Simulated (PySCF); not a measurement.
**Band-structure run of Ba**

- system: Ba (Im-3m, 1 atom in the cell)
- method: Kohn-Sham DFT of a periodic cell in Gaussian orbitals, r2SCAN, DZVP-MOLOPT-SR/GTH-PBE (PySCF 2.14.0)

The structure derives from an entry of the Crystallography Open Database.

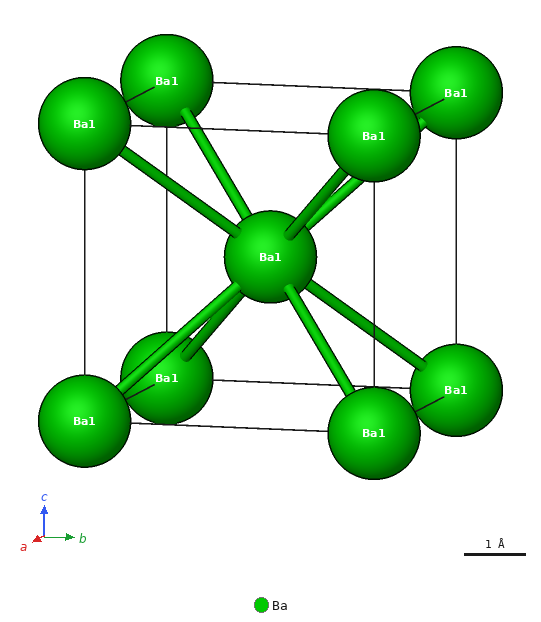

**Figure 1.** The structure as given in the input (ball-and-stick view of the cell 2 times as large as that of the calculation, set on its symmetry axes, seen slightly off an axis; atoms are numbered from 1 in the order of the input).

Input
```python
import json
import numpy as np
from pyscf.pbc import gto, scf, dft, df

cell = gto.Cell()
cell.fromfile('Ba.cif')
cell.basis = 'DZVP-MOLOPT-SR-GTH-q10'
cell.pseudo = 'GTH-PBE-q10'
cell.ke_cutoff = 40  # hartree
cell.exp_to_discard = 0.05
cell.precision = 1e-08
cell.max_memory = 5040  # MB
cell.verbose = 4
cell.build()

res = {}
kpts = cell.make_kpts([8, 8, 8])
mf = dft.KRKS(cell, kpts, xc='r2scan')
mf = mf.multigrid_numint()
mf = mf.smearing(sigma=0.00183747, method='fermi')  # hartree
mf.conv_tol = 1e-07
mf.max_cycle = 60

mf.kernel()
res.update(converged=bool(mf.converged), e_tot=mf.e_tot, nelec=cell.nelectron, nao=cell.nao, mesh=list(map(int, cell.mesh)), a=cell.lattice_vectors().tolist(), coords=cell.atom_coords().tolist(),
           mo_energy=[np.real(x).tolist() for x in mf.mo_energy], mo_occ=[np.real(x).tolist() for x in mf.mo_occ])
res.update(e_free=mf.e_free, e_zero=mf.e_zero)
res.update(kpts=cell.get_scaled_kpts(kpts).tolist())
res['parts'] = {k: float(np.real(v)) for k, v in mf.scf_summary.items() if np.isscalar(v)}
json.dump(res, open('results.json', 'w'))
if not mf.converged:
    raise SystemExit('SCF not converged')

print('levels (eV)')
for i, kp in enumerate(res['kpts'][:40]):
    print('k %7.4f %7.4f %7.4f  ' % tuple(kp), ' '.join('%.3f' % (x * 27.211386) for x in res['mo_energy'][i][:10]))

# Mulliken populations
dm, s = np.asarray(mf.make_rdm1()), np.asarray(mf.get_ovlp())
sites = cell.aoslice_by_atom()[:, 2:]
tot = np.einsum('kij,kji->i', dm, s).real / len(kpts)
res['mulliken'] = [cell.atom_charge(i) - tot[a0:a1].sum() for i, (a0, a1) in enumerate(sites)]
print('Mulliken charges', np.round(res['mulliken'], 5))

scaled = np.array([[0.0, 0.0, 0.0], [0.0625, -0.0625, 0.0625], [0.125, -0.125, 0.125], [0.1875, -0.1875, 0.1875], [0.25, -0.25, 0.25], [0.3125, -0.3125, 0.3125], [0.375, -0.375, 0.375], [0.4375, -0.4375, 0.4375], [0.5, -0.5, 0.5], [0.4, -0.4, 0.5], [0.3, -0.3, 0.5], [0.2, -0.2, 0.5], [0.1, -0.1, 0.5], [0.0, 0.0, 0.5], [0.0, 0.0, 0.4], [0.0, 0.0, 0.3], [0.0, 0.0, 0.2], [0.0, 0.0, 0.1], [0.0, 0.0, 0.0], [0.03125, 0.03125, 0.03125], [0.0625, 0.0625, 0.0625], [0.09375, 0.09375, 0.09375], [0.125, 0.125, 0.125], [0.15625, 0.15625, 0.15625], [0.1875, 0.1875, 0.1875], [0.21875, 0.21875, 0.21875], [0.25, 0.25, 0.25], [0.28125, 0.15625, 0.28125], [0.3125, 0.0625, 0.3125], [0.34375, -0.03125, 0.34375], [0.375, -0.125, 0.375], [0.40625, -0.21875, 0.40625], [0.4375, -0.3125, 0.4375], [0.46875, -0.40625, 0.46875], [0.5, -0.5, 0.5], [0.25, 0.25, 0.25], [0.1875, 0.1875, 0.3125], [0.125, 0.125, 0.375], [0.0625, 0.0625, 0.4375], [0.0, 0.0, 0.5]])  # GHNGPH,PN
e_kn = mf.get_bands(cell.get_abs_kpts(scaled))[0]
res.update(band_k=np.asarray(scaled).tolist(), bands=np.asarray(e_kn).real.tolist())
for kp, e in zip(scaled, np.asarray(e_kn).real):
    print('k %7.4f %7.4f %7.4f  ' % tuple(kp), ' '.join('%8.3f' % (x * 27.211386) for x in e[:11]))
res['done'] = True
json.dump(res, open('results.json', 'w'))
```

File Ba.cif
```
data_Ba
_cell_length_a 4.34138535
_cell_length_b 4.34138535
_cell_length_c 4.34138535
_cell_angle_alpha 109.47122063
_cell_angle_beta 109.47122063
_cell_angle_gamma 109.47122063
_space_group_name_H-M_alt 'P1'
_space_group_name_Hall 'P 1'
_space_group_IT_number 1
loop_
_space_group_symop_operation_xyz
'x,y,z'
loop_
_atom_site_label
_atom_site_type_symbol
_atom_site_symmetry_multiplicity
_atom_site_Wyckoff_symbol
_atom_site_fract_x
_atom_site_fract_y
_atom_site_fract_z
_atom_site_occupancy
Ba1 Ba 1 a 0.0000000000 0.0000000000 0.0000000000 1
```

Hardware: 4 threads of Intel Xeon @ 2.50GHz (Skylake/Cascade Lake), 189 GiB of memory available, shared host.

Run as:
```bash
OMP_NUM_THREADS=4 python -u run.py > log
```

Log
```
pyscf.lib.exceptions.BasisNotFoundError: Basis set not found for Ba

During handling of the above exception, another exception occurred:

KeyError: 'Element ba (Z=56) not found in basis sto-3g version 1'

During handling of the above exception, another exception occurred:

pyscf.lib.exceptions.BasisNotFoundError: Basis set not found for Ba in sto-3g
```

Outcome

```json
{"quantity": "outcome", "value": "refused by the program"}
{"quantity": "space group (tolerance 0.01 Å)", "value": "Im-3m (229)"}
```

Diagnosis

The program refused the input: “pyscf.lib.exceptions.BasisNotFoundError: Basis set not found for Ba in sto-3g”

Cost: the PySCF run behind this lasted 1.9 s of wall time on 4 threads of Intel Xeon at 2.5 GHz (Skylake/Cascade Lake). The machine was shared with other jobs.
